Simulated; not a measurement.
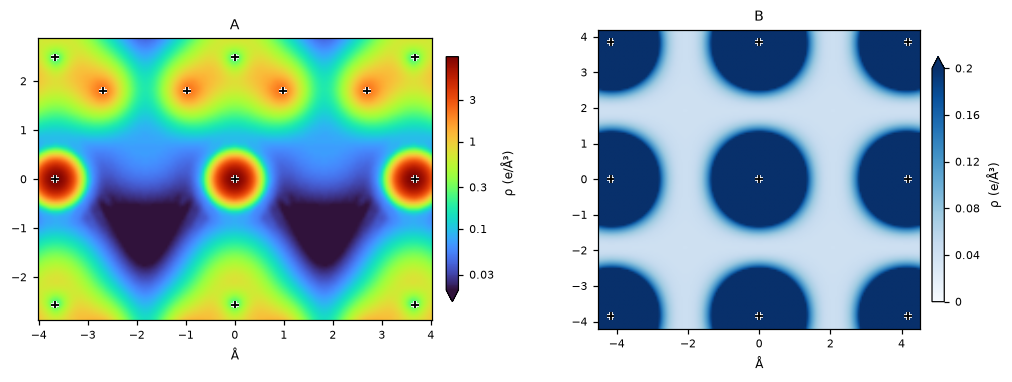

The valence charge density (pseudo) of 2 systems, each on a plane through atoms (crosses mark nuclei in the plane).

These are results of an electronic-structure code, DFT PBE+D3(BJ), scalar-relativistic, plane waves, PAW, not measurements.

System 1: Ba, the (010) plane of the conventional cell. Space group P6/mmm.

```cif
data_structure
_symmetry_space_group_name_H-M 'P 1'
_symmetry_Int_Tables_number 1
_cell_length_a 4.1729
_cell_length_b 4.1739
_cell_length_c 3.8469
_cell_angle_alpha 90.000
_cell_angle_beta 90.000
_cell_angle_gamma 119.992
_cell_volume 58.03
loop_
_atom_site_label
_atom_site_type_symbol
_atom_site_fract_x
_atom_site_fract_y
_atom_site_fract_z
_atom_site_occupancy
Ba1 Ba 0.00000 0.00000 0.00000 1
```

System 2: LiBH$_{4}$, the (010) plane of the conventional cell. Space group Imm2; a structure from a database of computed crystals, not necessarily the ambient phase; changed on purpose from its base cell (engineering shear strain xy -0.1467, normal strain along z -0.1000); computed pressure about 5 GPa in this cell.

Which map belongs to which system?

Panel A is system 2, LiBH$_{4}$: the plane holds Li, B and H. B–H (1.19 Å): the density is about 1.2 e/Å³ at the midpoint. Panel B is system 1, Ba: the plane holds Ba. Ba–Ba (3.85 Å): ρ at the midpoint is about 0.04 e/Å³.

Wall-clock times: PBE+D3(BJ) relaxation (6 atoms), 38 s; PBE+D3(BJ) cell relaxation, 2.7 min. They ran on one thread of Arm Neoverse V1. Launch command of the longer: `dft run input.yaml --threads 1 --pin off --max-ram 3072MiB --backend cpu --events-out ev --progress --plain --runs-dir out`. This isn't a like-for-like benchmark. The hosts were shared with other jobs. The program was a development build.
